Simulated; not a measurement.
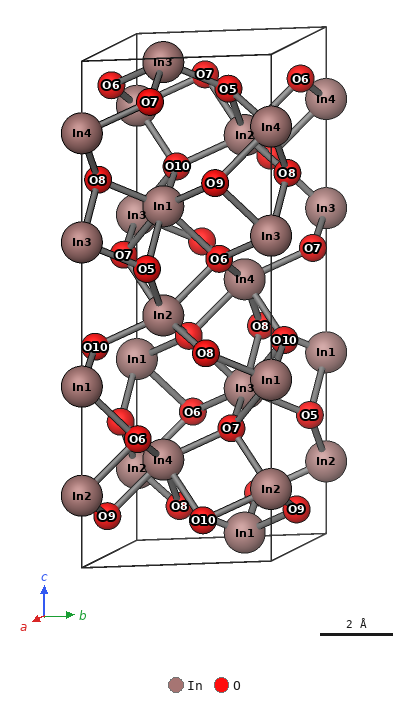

Figure 1. The structure as given in the input (ball-and-stick view of the cell 3 times as large as that of the calculation, set on its symmetry axes, seen slightly off an axis; atoms are numbered from 1 in the order of the input). An atom can appear more than once, as a periodic image.

## Geometry relaxation, with input and output: In$_{2}$O$_{3}$

- system: In$_{2}$O$_{3}$ (R-3c, 10 atoms in the cell)
- method: DFT LDA, scalar-relativistic, plane waves, PAW, no spin polarisation

The structure derives from an entry of the Crystallography Open Database. It belongs to a series of runs on one base structure; here: cell and atoms relaxed tightly for response. Figures and captions count atoms from 1; the log counts them from 0 in places.

Log
```
Engine: dft, aarch64-unknown-linux-gnu
Pseudopotentials: kind: paw
Pseudopotential: In, paw, valence charge 13, recommended cutoff 420 eV (normal), In.paw
Pseudopotential: O, paw, valence charge 6, recommended cutoff 420 eV (normal), O.paw
Functional definition: SPW92
  exchange = slater_x
  correlation = pw_c
Crystal: 10 atoms, lattice volume = 123.766 Å³
Basis set: ecut = 420 eV, 2417 PW (Γ)
Bands: 54, of which v1, the nominal top of the filled ones, is band 44 counted from 1 (43 counted from 0)
Symmetry: 12 space group operations
Space group: R-3c (ITA 167), of the structure as read, at distance tolerance 5.0e-5 Å
k-points: 32 of 216
Non-local potential: In, projectors of the file, l = 0: 2, l = 1: 2, l = 2: 2, l = 3: 2
Non-local potential: O, projectors of the file, l = 0: 2, l = 1: 2, l = 2: 1
PAW form: soft (Blöchl's): semilocal exchange-correlation on the pseudo side does not see the compensation charge
PAW frozen core: In, regenerated for the run's functional, and the local potential with it (the file was generated under x = pbe(κ = 0.804, μ = 0.2195149727645171), c = pbe(β = 0.06672455060314922))
PAW frozen core: O, regenerated for the run's functional, and the local potential with it (the file was generated under x = pbe(κ = 0.804, μ = 0.2195149727645171), c = pbe(β = 0.06672455060314922))
PAW one-centre angular grid: In, 590 points (default); XC on 64 Gauss nodes
PAW one-centre angular grid: O, 110 points (default); XC on 64 Gauss nodes
Initial density: superposition of atomic densities (neutral atoms: chi_scale 0, normalization atom), corrected by the library's trained network
Initial wavefunctions: pseudopotential atomic-orbital guess
Functional: x = slater, c = lda
SCF iter   1: F=—  HF=-25161.489040 eV  |F-HF|=—  |Δ(HF+E_count)|=         —  Δρ=1.98e-2  dr2=4.09e-1  ethr=1.77e-3  ⟨swp⟩=4.9  Hψ=6262  notcnv=0  defer=252
preconditioner: auto → Resta (q_TF=auto, 2.578 Å⁻¹)  ε∞=4.7  [insulator: Δε(μ)=1.105 eV  Ē_g=16.173 eV  n_scr=32 (ndim 8)  ℏωp=31.3 eV  f_vac=0.017  ε∞_Penn≈4.7]
SCF iter   2: F=—  HF=-25161.374989 eV  |F-HF|=—  |Δ(HF+E_count)|=   1.14e-1  Δρ=5.34e-3  dr2=1.54e-2  ethr=4.65e-4  ⟨swp⟩=2.2  Hψ=2726  notcnv=0  defer=253
SCF iter   3: F=—  HF=-25161.369718 eV  |F-HF|=—  |Δ(HF+E_count)|=   5.27e-3  Δρ=2.15e-3  dr2=3.54e-3  ethr=1.75e-5  ⟨swp⟩=2.1  Hψ=2839  notcnv=0  defer=256
SCF iter   4: F=—  HF=-25161.368533 eV  |F-HF|=—  |Δ(HF+E_count)|=   1.18e-3  Δρ=4.58e-4  dr2=1.71e-4  ethr=4.02e-6  ⟨swp⟩=3.0  Hψ=2863  notcnv=0  defer=256
SCF iter   5: F=—  HF=-25161.368513 eV  |F-HF|=—  |Δ(HF+E_count)|=   2.01e-5  Δρ=7.51e-5  dr2=6.43e-6  ethr=1.94e-7  ⟨swp⟩=1.0  Hψ=1569  notcnv=0  defer=159
SCF iter   6: F=—  HF=-25161.368515 eV  |F-HF|=—  |Δ(HF+E_count)|=   2.84e-6  Δρ=1.28e-5  dr2=2.67e-7  ethr=7.31e-9  ⟨swp⟩=2.7  Hψ=2914  notcnv=0  defer=159
SCF iter   7: F=-25161.368515 eV  HF=-25161.368515 eV  |F-HF|=3.71e-10  |Δ(HF+E_count)|=   1.11e-8  Δρ=2.17e-6  dr2=6.11e-9  ethr=1.14e-10  ⟨swp⟩=14.9  Hψ=13462  notcnv=0
SCF 1 converged in 7 iterations: F = -25161.368515 eV  dr2 = 6.11e-9
  greatest PAW one-centre occupation: 0.991 electrons in one spin orbital (limit 2), on the In atom at site 2 (counted from 0), in its partial waves of l = 2
relax step   1: F+E_penalty+E_count = -25161.36851535 eV  Δ(F+E_penalty+E_count) = +0.000e0 eV  max|allowed force component| = 1.923e-5 eV/Å  Δτ_max = 0.0000 Å  P = -0.006 GPa  Ω = 123.766 Å³  (7 SCF iters, dr2 threshold 1.00e-7 eV, accepted)
Initial density: handed on by an earlier stage of this run
Initial wavefunctions: pseudopotential atomic-orbital guess (no wavefunctions were taken with the density)
iter 1 solved again at ethr=1.21e-8 eV; its pass at ethr=3.10e-3 eV (dr2=1.07e-5 eV) is discarded
SCF iter   1: F=—  HF=-25161.368516 eV  |F-HF|=—  |Δ(HF+E_count)|=         —  Δρ=2.17e-6  dr2=6.17e-9  ethr=1.21e-8  ⟨swp⟩=3.8  Hψ=10795  notcnv=0  defer=256
preconditioner: auto → Resta (q_TF=auto, 2.578 Å⁻¹)  ε∞=4.7  [insulator: Δε(μ)=1.289 eV  Ē_g=16.249 eV  n_scr=32 (ndim 8)  ℏωp=31.3 eV  f_vac=0.015  ε∞_Penn≈4.7]
SCF iter   2: F=—  HF=-25161.368515 eV  |F-HF|=—  |Δ(HF+E_count)|=   1.49e-7  Δρ=1.39e-6  dr2=2.70e-9  ethr=7.02e-12  ⟨swp⟩=3.2  Hψ=3936  notcnv=0  defer=247
SCF iter   3: F=—  HF=-25161.368515 eV  |F-HF|=—  |Δ(HF+E_count)|=  3.93e-10  Δρ=5.82e-7  dr2=3.68e-10  ethr=3.07e-12  ⟨swp⟩=2.6  Hψ=3018  notcnv=0  defer=247
SCF iter   4: F=—  HF=-25161.368515 eV  |F-HF|=—  |Δ(HF+E_count)|=  5.09e-11  Δρ=1.49e-7  dr2=3.41e-11  ethr=1.00e-12  ⟨swp⟩=2.0  Hψ=2048  notcnv=0  defer=247
SCF iter   5: F=-25161.368515 eV  HF=-25161.368515 eV  |F-HF|=7.28e-12  |Δ(HF+E_count)|=    0.00e0  Δρ=4.80e-8  dr2=3.67e-12  ethr=1.00e-12  ⟨swp⟩=10.9  Hψ=9816  notcnv=0
SCF 2 converged in 5 iterations: F = -25161.368515 eV  dr2 = 3.67e-12
  greatest PAW one-centre occupation: 0.991 electrons in one spin orbital (limit 2), on the In atom at site 3 (counted from 0), in its partial waves of l = 2
relax step   2: F+E_penalty+E_count = -25161.36851535 eV  Δ(F+E_penalty+E_count) = -4.511e-10 eV  max|allowed force component| = 1.437e-5 eV/Å  Δτ_max = 0.0000 Å  P = -0.006 GPa  Ω = 123.766 Å³  stress off target by 8.47e-3 GPa  SCF on the basis re-selected at this cell (its energy is not comparable with the rows above)  (5 SCF iters)
```

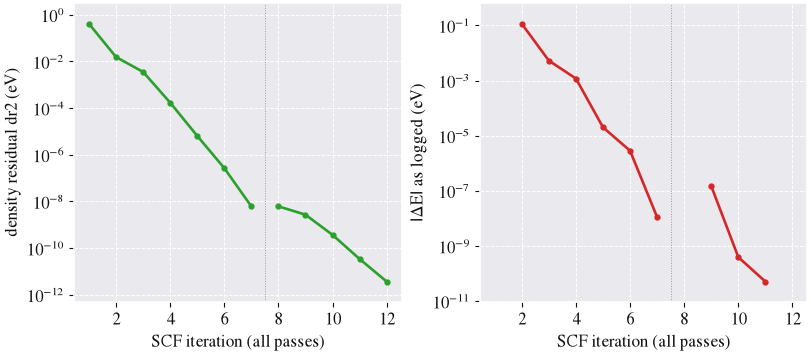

Figure 2. Convergence of the self-consistent field: density residual dr2 and size of the energy change against the SCF iteration. The dotted lines part the SCF passes of the relaxation: geometry steps, rejected trials and re-solves on a re-selected basis. The passes take 7 and 5 iterations.

```
basis re-selected at this cell: Δ(F+E_penalty+E_count) = -4.511e-10 eV, ΔP = -0.000 GPa vs the last step (what re-selecting the basis moved, of the pressure what is left beyond the Pulay correction that the steps carried, after the strain that the cell walked since its last selection, with what the two solves' SCF thresholds leave and, on support functions, any second-order correction that the steps lacked; it is no measure of the basis error at this ecutwfc). This SCF's stress stands 8.47e-3 GPa from its target on what of the cell is left free (relax.cell.stress_tol is 1.00e-2 GPa) and its largest allowed force component is 1.44e-5 eV/Å (relax.f_tol is 1.00e-3 eV/Å): within both
SCF converged after 5 iterations
Free energy (F): -25161.368515 eV
Harris-Foulkes:  -25161.368515 eV  (|F-HF|=7.28e-12)
Internal energy: -25161.368515 eV  (E = F + TS)
E sigma→0 (E₀):  -25161.368515 eV
Fermi energy:    8.891401 eV
--- Per-component energies (eV) ---
  E_band       = 35.225230
  E_kinetic    = 2033.180602
  E_local      = -5805.065840  (includes V_loc(G=0)·N_el)
  E_nonlocal   = 1797.700599
  E_hartree    = 2219.201118
  E_xc         = -1283.570146
  E_vxc        = -958.229674  (∫ρ·V_xc dr)
  E_paw        = -16968.932794  (= ΣΔE_a)
  E_vpaw       = -1470.777622  (= ΣTr[D̂ρ^β])
  E_aug_tail   = 0.014847  (compensation charges beyond the density's cutoff)
  E_ewald      = -7155.616575
  E_core_change = 1.719675  (= ΣΔE_core)
  E_smearing   = -0.000000  (= −TS)
  E_closure    = 0.000000  (closes the sum)
  Σ components = -25161.368515   (vs F -25161.368515, Δ=0.00e0)
--- Forces (eV/Å), atoms counted from 1 ---
  atom   1  In     0.00000000     0.00000000     0.00000061
  atom   2  In     0.00000000    -0.00000000    -0.00000061
  atom   3  In    -0.00000000    -0.00000000    -0.00000061
  atom   4  In    -0.00000000     0.00000000     0.00000061
  atom   5  O      0.00001437    -0.00000000     0.00000000
  atom   6  O     -0.00000718     0.00001244     0.00000000
  atom   7  O     -0.00000718    -0.00001244    -0.00000000
  atom   8  O     -0.00001437     0.00000000     0.00000000
  atom   9  O      0.00000718    -0.00001244    -0.00000000
  atom  10  O      0.00000718     0.00001244     0.00000000
  max |Σ_I F_I| component: 8.10e-18 eV/Å
--- Stress (GPa, compression-positive) ---
       -0.004536       0.000000      -0.000000
        0.000000      -0.004536       0.000000
        0.000000       0.000000      -0.008471
  P = ⅓ Tr σ = -0.0058 GPa (-0.058 kbar)
--- Band table (eV; the first three rows and the last of 32) ---
  k-point 0: bands = ["-8.6750", "-7.6953", "-7.6953", "-7.4528", "-7.4528", "-7.3540", "-3.3714", "-3.3714", "-3.1948", "-3.1948", "-3.1917", "-3.0554", "-3.0274", "-3.0274", "-2.9748", "-2.9748", "-2.9116", "-2.9116", "-2.7802", "-2.7802", "-2.7686", "-2.7662", "-2.4487", "-2.4487", "-1.6634", "-1.6634", "3.0364", "3.3580", "4.6728", "4.6728", "5.4165", "5.7651", "6.1158", "6.1158", "6.2529", "8.0804", "8.0804", "8.3503", "8.4865", "8.4865", "8.6104", "8.6104", "8.8612", "8.8612", "10.1809", "14.2988", "15.1240", "16.0728", "18.1314", "18.1314", "18.2845", "18.3304", "18.6737", "18.6737"]
  k-point 1: bands = ["-8.5905", "-7.6850", "-7.6786", "-7.5285", "-7.4713", "-7.3849", "-3.3535", "-3.3379", "-3.2212", "-3.2059", "-3.1689", "-3.0738", "-3.0129", "-3.0052", "-2.9974", "-2.9799", "-2.9248", "-2.9108", "-2.8073", "-2.7778", "-2.7761", "-2.6756", "-2.4794", "-2.4300", "-1.7947", "-1.7056", "3.1592", "3.3589", "4.3437", "5.0574", "5.2177", "5.9222", "6.2574", "6.5322", "6.7235", "7.2977", "7.9386", "7.9861", "8.3558", "8.3813", "8.6284", "8.6754", "8.6955", "8.8304", "11.0587", "14.6276", "14.9884", "15.7971", "17.1354", "17.5800", "18.4443", "18.5179", "19.2398", "19.2639"]
  k-point 2: bands = ["-8.3605", "-7.7481", "-7.6469", "-7.6291", "-7.5216", "-7.4589", "-3.3276", "-3.2815", "-3.2217", "-3.1981", "-3.1430", "-3.0966", "-3.0546", "-3.0307", "-2.9871", "-2.9746", "-2.9202", "-2.8970", "-2.8507", "-2.7795", "-2.7713", "-2.6082", "-2.4353", "-2.3779", "-2.0485", "-1.8556", "3.4072", "3.6474", "3.8991", "5.1266", "5.6423", "6.1091", "6.2700", "6.7308", "7.1268", "7.2736", "7.5460", "7.6335", "8.2002", "8.2370", "8.2518", "8.3466", "8.7467", "8.8914", "12.4851", "14.7550", "14.8882", "15.1155", "16.6775", "17.2057", "18.1735", "18.7738", "18.9778", "19.1321"]
  k-point 31: bands = ["-8.0600", "-8.0600", "-7.5771", "-7.5771", "-7.5771", "-7.5771", "-3.2518", "-3.2518", "-3.2400", "-3.2400", "-3.2400", "-3.2400", "-3.0492", "-3.0492", "-3.0492", "-3.0492", "-2.7989", "-2.7989", "-2.7989", "-2.7989", "-2.6639", "-2.6639", "-2.1566", "-2.1566", "-2.1566", "-2.1566", "3.6745", "3.6745", "5.1597", "5.1597", "5.8523", "5.8523", "5.8523", "5.8523", "6.7760", "6.7760", "7.7364", "7.7364", "7.7364", "7.7364", "8.6924", "8.6924", "8.6924", "8.6924", "13.3001", "13.3001", "16.0683", "16.0683", "17.0410", "17.0410", "18.5939", "18.5939", "18.5939", "18.5939"]
--- Relaxed structure (1 steps of the walk, 1 accepted, 1 SCFs on fresh bases) ---
  F+E_penalty+E_count = -25161.36851535 eV   max|allowed force component| = 1.437e-5 eV/Å   (the final SCF, on the basis selected at the relaxed cell)
  cell:  # Å, volume = 123.7657 Å³
    - [2.7308926270059923, 1.576681593313207, 4.790716258705485]
    - [-2.7308926270059923, 1.576681593313207, 4.790716258705485]
    - [0.0, -3.153363186676414, 4.790716258689029]
  atoms:
    - { symbol: In, position: [0.3576778375000001, 0.3576778375000001, 0.35767783750000004] }
    - { symbol: In, position: [0.14232216250000002, 0.14232216250000002, 0.14232216250000004] }
    - { symbol: In, position: [0.6423221625, 0.6423221625, 0.6423221625] }
    - { symbol: In, position: [0.8576778375000002, 0.8576778375000002, 0.8576778375] }
    - { symbol: O, position: [0.5455327439, 0.9544672561, 0.25] }
    - { symbol: O, position: [0.25, 0.5455327439, 0.9544672561000003] }
    - { symbol: O, position: [0.9544672561000002, 0.2500000000000001, 0.5455327439000001] }
    - { symbol: O, position: [0.45446725610000005, 0.04553274390000012, 0.7500000000000001] }
    - { symbol: O, position: [0.75, 0.45446725610000005, 0.04553274390000006] }
    - { symbol: O, position: [0.04553274390000006, 0.75, 0.4544672561] }
```

Trajectory as extended XYZ (Å, eV, eV/Å), 2 frames, from step=1 to step=2
```
10
Lattice="2.7309 1.5767 4.7907 -2.7309 1.5767 4.7907 0.0000 -3.1534 4.7907" Properties=species:S:1:pos:R:3:forces:R:3 step=1 energy=-25161.36851 pressure_GPa=-0.01
In    0.0000    0.0000    5.1406    0.0000   0.0000   0.0000
In    0.0000    0.0000    2.0455    0.0000   0.0000   0.0000
In    0.0000    0.0000    9.2316    0.0000   0.0000   0.0000
In    0.0000    0.0000   12.3267    0.0000   0.0000   0.0000
O    -1.1168    1.5767    8.3838    0.0000   0.0000   0.0000
O    -0.8071   -1.7555    8.3838    0.0000   0.0000   0.0000
O     1.9238    0.1788    8.3838    0.0000   0.0000   0.0000
O     1.1168   -1.5767    5.9884    0.0000   0.0000   0.0000
O     0.8071    1.7555    5.9884    0.0000   0.0000   0.0000
O    -1.9238   -0.1788    5.9884    0.0000   0.0000   0.0000
10
Lattice="2.7309 1.5767 4.7907 -2.7309 1.5767 4.7907 0.0000 -3.1534 4.7907" Properties=species:S:1:pos:R:3:forces:R:3 step=2 energy=-25161.36851 pressure_GPa=-0.01
In    0.0000    0.0000    5.1406    0.0000   0.0000   0.0000
In    0.0000    0.0000    2.0455    0.0000   0.0000   0.0000
In    0.0000    0.0000    9.2316    0.0000   0.0000   0.0000
In    0.0000    0.0000   12.3267    0.0000   0.0000   0.0000
O    -1.1168    1.5767    8.3838    0.0000   0.0000   0.0000
O    -0.8071   -1.7555    8.3838    0.0000   0.0000   0.0000
O     1.9238    0.1788    8.3838    0.0000   0.0000   0.0000
O     1.1168   -1.5767    5.9884    0.0000   0.0000   0.0000
O     0.8071    1.7555    5.9884    0.0000   0.0000   0.0000
O    -1.9238   -0.1788    5.9884    0.0000   0.0000   0.0000
```

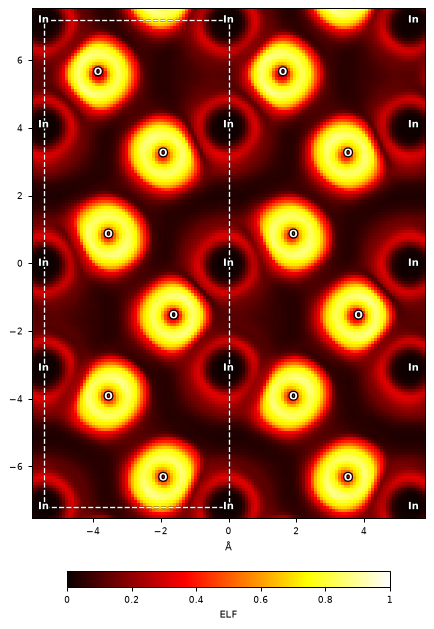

Figure 3. Electron localisation function on the (010) plane of the conventional cell. In–O (2.11 Å): the ELF is about 0.15 at the midpoint. In–O (2.24 Å): the ELF is about 0.15 at the midpoint. The fields are those of the smooth PAW valence density.

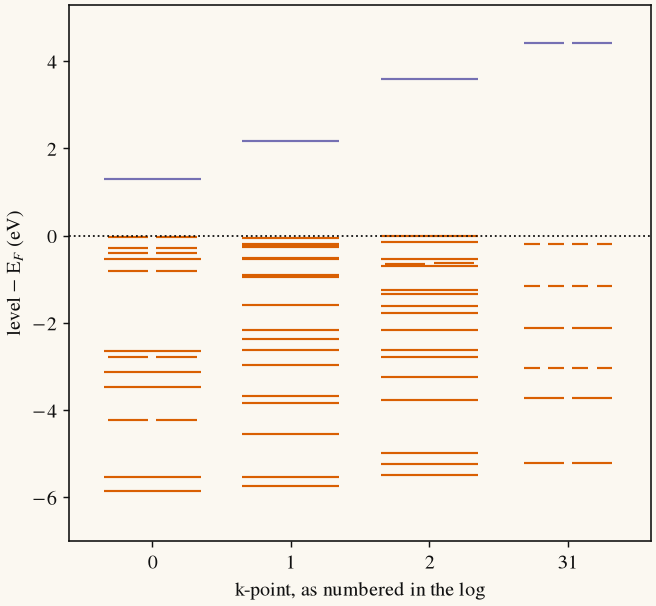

Figure 4. Kohn–Sham levels near the Fermi level (dotted) at the few k-points that the log prints; levels within 0.02 eV of each other stand side by side. Among these points the highest filled and lowest empty levels are 1.29 eV apart, which is the gap on the mesh.

This output came from the following input.

Input file
```yaml
crystal:
  lattice:
    - [2.730892627, 1.5766815933, 4.7907162587]
    - [-2.730892627, 1.5766815933, 4.7907162587]
    - [0.0, -3.1533631867, 4.7907162587]
  atoms:
    - { symbol: In, position: [0.3576778375, 0.3576778375, 0.3576778375] }
    - { symbol: In, position: [0.1423221625, 0.1423221625, 0.1423221625] }
    - { symbol: In, position: [0.6423221625, 0.6423221625, 0.6423221625] }
    - { symbol: In, position: [0.8576778375, 0.8576778375, 0.8576778375] }
    - { symbol: O, position: [0.5455327439, 0.9544672561, 0.25] }
    - { symbol: O, position: [0.25, 0.5455327439, 0.9544672561] }
    - { symbol: O, position: [0.9544672561, 0.25, 0.5455327439] }
    - { symbol: O, position: [0.4544672561, 0.0455327439, 0.75] }
    - { symbol: O, position: [0.75, 0.4544672561, 0.0455327439] }
    - { symbol: O, position: [0.0455327439, 0.75, 0.4544672561] }
basis:
  ecutwfc: 420
kpoints:
  mp_grid: { grid: [6, 6, 6] }
hamiltonian:
  xc: lda
scf:
  occupations: { method: fixed }
output:
  forces: true
  stress: true
  eigenvalues: true
  write_density: true
  write_potential: true
  elf: true
  volumetric_format: npy
relax:
  adjacent_minimum: "off"
  f_tol: 0.001
  max_steps: 60
  cell: { stress_tol: 0.01 }
```

Launched with:
```bash
dft run input.yaml --threads 2 --pin off --max-ram 6144MiB --backend cpu --events-out ev --progress --plain --runs-dir out
```

Summary

| quantity | value |
| --- | --- |
| outcome | converged |
| space group (tolerance 0.01 Å) | R-3c (167) |
| electrons treated | 88 |
| free energy | −25161.3685 eV |
| Fermi energy | 8.891 eV |
| gap on the k-point mesh | 1.29 eV |
| pressure | −0.01 GPa |
| final volume | 123.77 Å³ |
| largest force (length of the vector) at the end | under 0.001 eV/Å |
| final cell | a = 5.735 Å, b = 5.735 Å, c = 5.735 Å, α = 56.87°, β = 56.87°, γ = 56.87° |
| hardware | 2 threads of Arm Neoverse V1, 24 GiB of memory available, shared host |
| wall time | 16 s (CPU time 32 s) |
| peak memory | 0.49 GiB |
